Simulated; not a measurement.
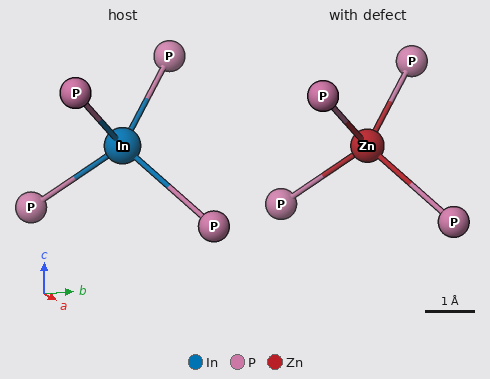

Left: perfect InP. Right: the same region with one point defect, after relaxing the atoms in a supercell of 54 sites. Style: ball-and-stick. Shown: the atoms within 3.3 Å of one point, slightly off an axis.

Computed with DFT PBE, scalar-relativistic, plane waves, PAW. Set-up: plane-wave cutoff 420 eV; k-point mesh 2 × 2 × 2; occupations gaussian; smearing width 0.02 eV; no spin polarisation. The cell is small and the k-mesh coarse, so the numbers are rough. A uniform background neutralises the charged cell. The axes drawn are those of the host's conventional cell.

**What kind of defect was made?**

An indium atom is replaced by zinc.

The charge state of the cell is −1.

**What does the relaxation do around it?**

In the host the In atom has 4 P at 2.58 Å; the Zn atom ends with 4 P at 2.44 Å. Of the host's atoms, a phosphorus atom moves furthest from its site, by 0.14 Å.

Wall times with 54 atoms in the input, where recorded: PBE single point, 27 s; PBE relaxation, 4.9 min. They ran on 8 threads of Intel Xeon at 2.5 GHz (Skylake/Cascade Lake). Each time covers all that its run computed. The machines were shared with other jobs. The program was a development build.
